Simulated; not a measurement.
**PbF$_{2}$: 5 runs along one coordinate**

System: PbF$_{2}$ (3 atoms in the cell).
Method: DFT PBE+D3(BJ), scalar-relativistic, plane waves, PAW, no spin polarisation.

The 5 runs differ only in the geometry, by a strain of the cell at fixed fractional positions. Against run 3, the strain is εxx = η and εyy = η. The structure derives from an entry of the Crystallography Open Database.

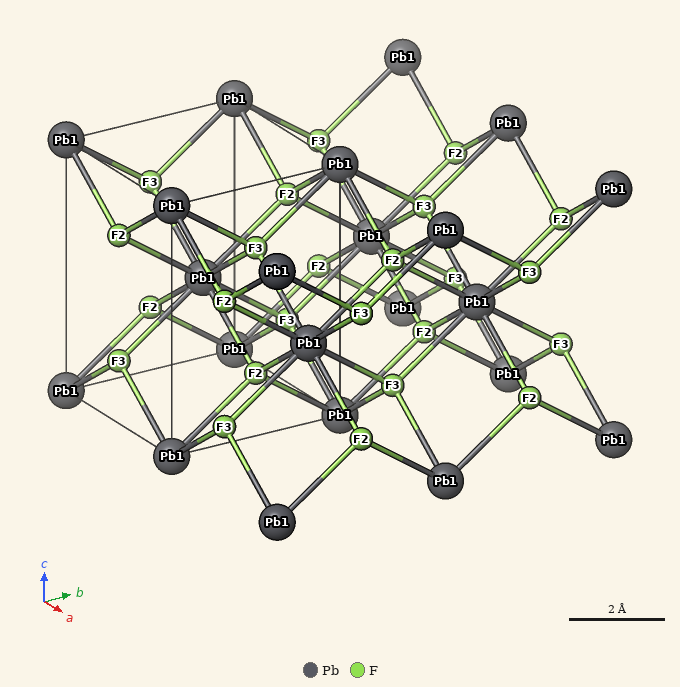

Figure 1. The structure of run 3 (ball-and-stick view of the cell 2 times as large as that of the calculation, set on its symmetry axes, repeated 2 × 2 × 1, seen at an oblique angle; atoms are numbered from 1 in the order of the input).

## Input of run 3
```yaml
crystal:
  lattice:
    - [0.0, 2.96985, 2.8807545]
    - [2.96985, 0.0, 2.8807545]
    - [2.96985, 2.96985, 0.0]
  atoms:
    - { symbol: Pb, position: [0.0, 0.0, 0.0] }
    - { symbol: F, position: [0.25, 0.25, 0.25] }
    - { symbol: F, position: [0.75, 0.75, 0.75] }
basis:
  ecutwfc: 420
kpoints:
  mp_grid: { grid: [8, 8, 8] }
hamiltonian:
  xc: pbe
  dispersion: d3bj
scf:
  occupations: { method: gaussian, width: 0.05 }
output:
  forces: true
  stress: true
  eigenvalues: true
```

Command:
```bash
dft run input.yaml --threads 1 --pin off --max-ram 1228MiB --backend cpu --events-out ev --progress --plain --runs-dir out
```

Lattice vectors (Å) and fractional positions of run 3:
```
   0.000000    2.969850    2.880755
   2.969850    0.000000    2.880755
   2.969850    2.969850    0.000000
Pb  0.000000  0.000000  0.000000
F   0.250000  0.250000  0.250000
F   0.750000  0.750000  0.750000
```

Run 4 differs from it as follows:
```diff
-    - [0.0, 2.96985, 2.8807545]
-    - [2.96985, 0.0, 2.8807545]
-    - [2.96985, 2.96985, 0.0]
+    - [0.0, 3.01439775, 2.8807545]
+    - [3.01439775, 0.0, 2.8807545]
+    - [3.01439775, 3.01439775, 0.0]
```

## Results, with one run withheld

| run | strain parameter η (%) | free energy per atom, from the lowest run given (meV) | pressure (GPa) | gap on the mesh (eV) |
| --- | --- | --- | --- | --- |
| 1 | −3.0000 | 36.72 | 9.22 | 4.38 |
| 2 | −1.5000 | 13.69 | 6.00 | 4.34 |
| 3 | 0.0000 | 0.49 | 3.22 | 4.29 |
| 4 | 1.5000 | ? | ? | ? |
| 5 | 3.0000 | 0.00 | −1.24 | 4.21 |

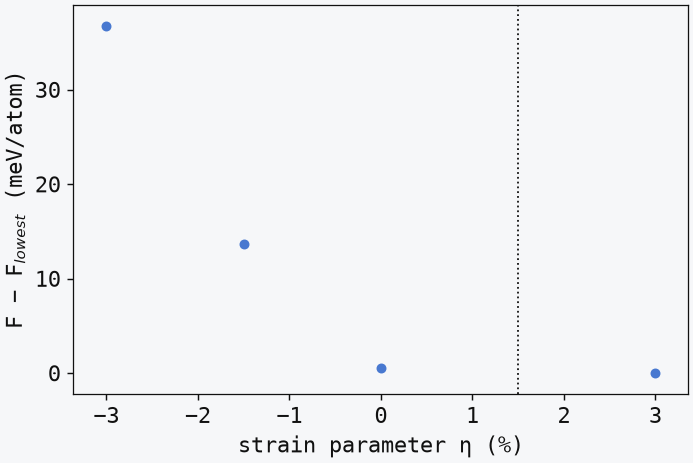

Figure 2. Free energy per atom of the runs given; the dotted line marks run 4.

What should run 4 give?

A quadratic polynomial in the coordinate, fitted to the 4 runs given, misses them by at most 0.26 meV per atom. With x = η + 0.3750, it reads F = 2.8634 − 7.601 x + 2.0036 x² (meV per atom). At run 4 it gives −4.34 meV per atom, and the run itself gives −3.76. The fit has its minimum at η = 1.5218 %. The gap on the mesh goes, without turning, from 4.38 eV in run 1 to 4.21 eV in run 5; run 4 has 4.25 eV. These are gaps of this functional on this mesh, which can miss the band edges; they aren't the measured gap.

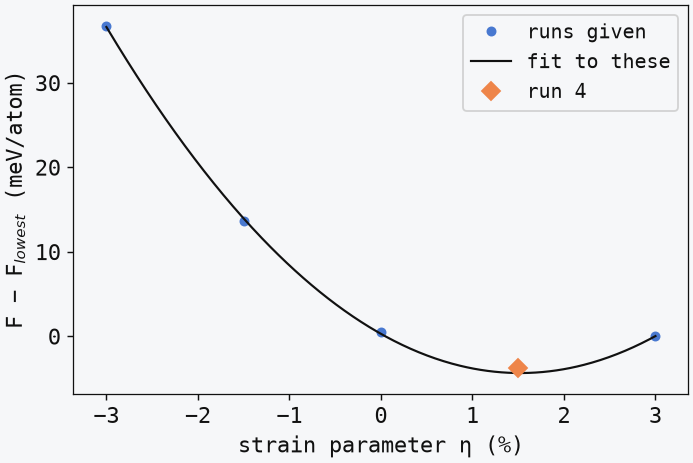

Figure 3. The fit and the withheld run.

## Output, shortened to warnings, some set-up lines, iterations and results (run 4)
```
Basis set: ecut = 420 eV, 1009 PW (Γ), exchange–correlation on 60×60×60 points (8 copies of the dense FFT grid, shifted against one another)
Symmetry: 16 space group operations
k-points: 59 of 512
Initial density: superposition of atomic densities (neutral atoms: chi_scale 0, normalization atom), corrected by the library's trained network
[...]
SCF iter   1: F=—  HF=-13525.147295 eV  |F-HF|=—  |Δ(HF+E_count)|=         —  Δρ=5.08e-4  dr2=4.84e-5  ethr=1.77e-3  ⟨swp⟩=6.0  Hψ=5454  notcnv=0
SCF iter   2: F=—  HF=-13525.146621 eV  |F-HF|=—  |Δ(HF+E_count)|=   6.74e-4  Δρ=4.25e-4  dr2=3.63e-5  ethr=1.73e-7  ⟨swp⟩=3.3  Hψ=2894  notcnv=0
SCF iter   3: F=—  HF=-13525.146651 eV  |F-HF|=—  |Δ(HF+E_count)|=   2.95e-5  Δρ=2.01e-4  dr2=4.44e-6  ethr=1.30e-7  ⟨swp⟩=2.1  Hψ=1481  notcnv=0
SCF iter   4: F=—  HF=-13525.146696 eV  |F-HF|=—  |Δ(HF+E_count)|=   4.54e-5  Δρ=6.71e-5  dr2=1.23e-6  ethr=1.59e-8  ⟨swp⟩=2.0  Hψ=1857  notcnv=0
SCF iter   5: F=—  HF=-13525.146698 eV  |F-HF|=—  |Δ(HF+E_count)|=   2.20e-6  Δρ=2.99e-5  dr2=2.77e-7  ethr=4.39e-9  ⟨swp⟩=2.0  Hψ=1875  notcnv=0
SCF iter   6: F=-13525.146698 eV  HF=-13525.146698 eV  |F-HF|=5.96e-9  |Δ(HF+E_count)|=   1.16e-7  Δρ=2.34e-6  dr2=9.19e-10  ethr=3.57e-10  ⟨swp⟩=5.0  Hψ=4589  notcnv=0
SCF 1 converged in 6 iterations: F = -13525.146698 eV  dr2 = 9.19e-10
SCF converged after 6 iterations
Free energy (F): -13525.146698 eV
Harris-Foulkes:  -13525.146698 eV  (|F-HF|=5.96e-9)
Internal energy: -13525.146698 eV  (E = F + TS)
E sigma→0 (E₀):  -13525.146698 eV
Fermi energy:    7.157065 eV
--- Per-component energies (eV) ---
  E_band       = -124.634778
  E_kinetic    = 698.422836
  E_local      = -2259.451876  (includes V_loc(G=0)·N_el)
  E_nonlocal   = 496.975700
  E_hartree    = 868.122082
  E_xc         = -381.776847
  E_vxc        = -338.313537  (∫ρ·V_xc dr)
  E_paw        = -10801.713857  (= ΣΔE_a)
  E_vpaw       = -458.516801  (= ΣTr[D̂ρ^β])
  E_aug_tail   = 0.004142  (compensation charges beyond the density's cutoff)
  E_ewald      = -2145.270726
  E_disp       = -0.458152  (pairwise vdW)
  E_smearing   = -0.000000  (= −TS)
  E_closure    = -0.000000  (closes the sum)
  Σ components = -13525.146698   (vs F -13525.146698, Δ=0.00e0)
--- Forces (eV/Å), atoms counted from 1 ---
  atom   1  Pb    -0.00000000     0.00000000     0.00000000
  atom   2  F     -0.00000000     0.00000000     0.00000000
  atom   3  F     -0.00000000     0.00000000     0.00000000
  max |Σ_I F_I| component: 1.39e-17 eV/Å
--- Stress (GPa, compression-positive) ---
        0.032128       0.000000       0.000000
        0.000000       0.032128       0.000000
        0.000000       0.000000       2.399345
  P = ⅓ Tr σ = 0.8212 GPa (8.212 kbar)
```

Notes: Spin–orbit coupling is left out, which matters for Pb.

Time and hardware: 5 timed runs behind this (PBE+D3(BJ) single point; inputs of 3 atoms) took 1.7 to 3.2 s of wall time each (median 3.1 s), on one thread (processor not recorded). The program was a development build.
